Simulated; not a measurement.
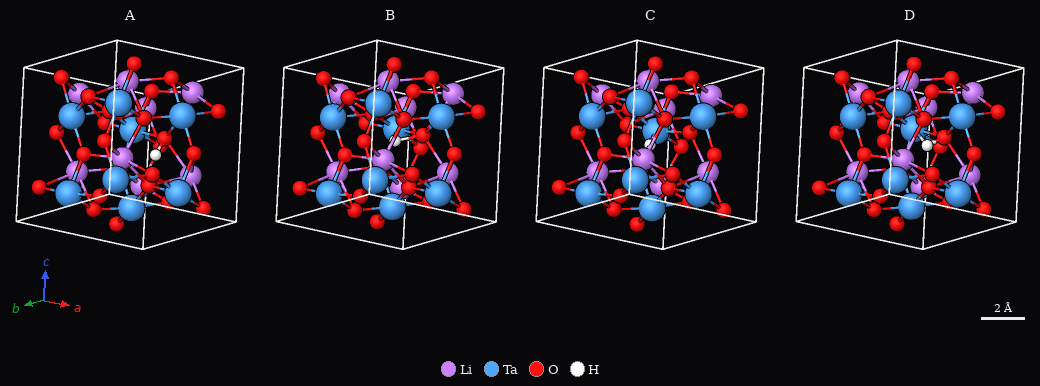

4 geometries from one relaxation of a defect cell of composition Li$_{8}$Ta$_{8}$HO$_{24}$ (cell charge +1), in shuffled order. Style: ball-and-stick. Shown: the cell of the calculation (origin shifted), from a free direction.

Case: H interstitial, charge +1, atoms relaxed at the host's cell.

These are results of DFT PBE, scalar-relativistic, plane waves, PAW, not measurements. Set-up: plane-wave cutoff 420 eV; k-point mesh 2 × 2 × 2; occupations gaussian; smearing width 0.01 eV; mesh shifted by (0.5, 0.5, 0.5); no spin polarisation; atoms relaxed in a fixed cell; force threshold 0.025 eV/Å; at most 45 steps.

**Put them in the order of the run, from the start to the converged end.**

C, B, D, A. They are steps 0, 4, 8, 15, at +3.785 eV per cell of the calculation, +2.096 eV per cell of the calculation, +0.308 eV per cell of the calculation relative to the last. The largest move is that of the H atom, 1.29 Å along [3 −2 −1]. Largest moves by element: H 1.29 Å, O 0.42 Å, Li 0.24 Å, Ta 0.21 Å. The cell doesn't change. Some distances before and after: H–O 2.076 → 1.017 Å, Li–O 2.206 → 2.812 Å, H–Ta 1.941 → 2.513 Å, H–Li 2.040 → 2.442 Å. New near contacts form, among them: H–O (2.08 → 1.02 Å). Bond angles that change, for instance: O–Li–O 91.4° → 70.6°, O–Ta–O 103.1° → 84.2°, O–Li–O 152.2° → 135.0°. Over 15 geometry steps the energy falls by 3.785 eV per cell of the calculation. The largest force component goes from 3.6 to 0.02 eV/Å. The run took 4.6 min on 4 threads of Intel(R) Xeon(R) Platinum 8259CL CPU @ 2.50GHz (Skylake/Cascade Lake) (shared host), peak memory 1.8 GiB.

Limits of the set-up: the periodic images lie only 7.6 Å apart, so the values are limited by the cell's size; the cell is charged, on a uniform background, and energies carry no finite-size correction.
